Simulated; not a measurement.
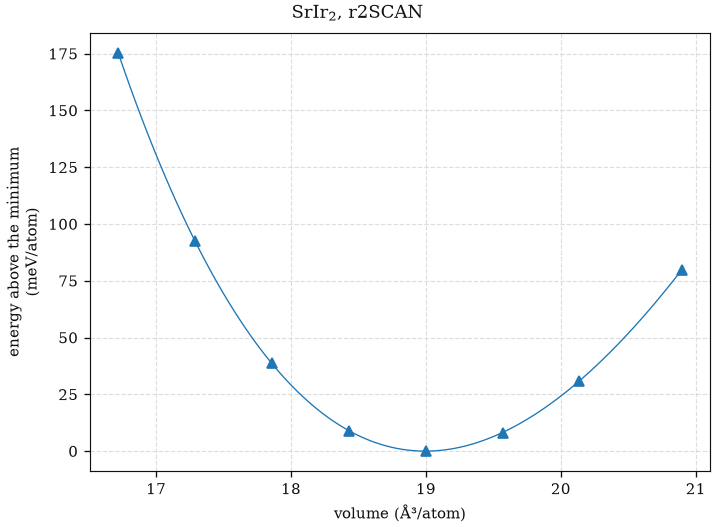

The plot gives the computed energy above the minimum against volume for SrIr₂, space group Fd-3m (No. 227).

The given structure:
```
CELL_PARAMETERS angstrom
0.00000 3.84835 3.84835
3.84835 0.00000 3.84835
3.84835 3.84835 0.00000
ATOMIC_POSITIONS crystal
Sr 0.50000 0.50000 0.50000
Sr 0.75000 0.75000 0.75000
Ir 0.12500 0.12500 0.12500
Ir 0.62500 0.12500 0.12500
Ir 0.12500 0.12500 0.62500
Ir 0.12500 0.62500 0.12500
```

How it was computed, with an electronic-structure code: third-order Birch-Murnaghan fit to density functional energies at scaled volumes of the given relaxed cell, shape and atoms relaxed at each volume (as far as symmetry leaves them free); energies count from the fitted minimum; plane waves with PAW datasets, Γ-centred k mesh. Level: r2SCAN, no spin polarisation.

- wave cutoff: 500 eV
- k mesh: 8×8×8
- occupations: Gaussian
- smearing width: 0.1 eV

From this curve and the settings, what does the calculation give for the pressure at the same points?

The pressure falls from 27.91 GPa at volume 16.718 Å³/atom to −12.24 GPa at 20.897 Å³/atom, and changes sign near 19.00 Å³/atom.

```json
{"volume (Å³/atom)": "16.718", "pressure (GPa)": "27.91"}
{"volume (Å³/atom)": "17.288", "pressure (GPa)": "19.03"}
{"volume (Å³/atom)": "17.858", "pressure (GPa)": "11.57"}
{"volume (Å³/atom)": "18.428", "pressure (GPa)": "5.29"}
{"volume (Å³/atom)": "18.998", "pressure (GPa)": "0.00"}
{"volume (Å³/atom)": "19.568", "pressure (GPa)": "-4.45"}
{"volume (Å³/atom)": "20.138", "pressure (GPa)": "-8.18"}
{"volume (Å³/atom)": "20.897", "pressure (GPa)": "-12.24"}
```

Wall times with 6 atoms in the input, where recorded: r2SCAN single point (7 runs), 21 to 25 s each on one thread of Arm Neoverse V1; r2SCAN cell relaxation, 30 s on one thread of AMD EPYC 9R45 (Zen 5). Launch command: `dft run input.yaml --threads 1 --pin off --max-ram 2560MiB --backend cpu --events-out ev --progress --plain --runs-dir out`. Each time covers all that its run computed. The hosts were shared with other jobs. The program was a development build.
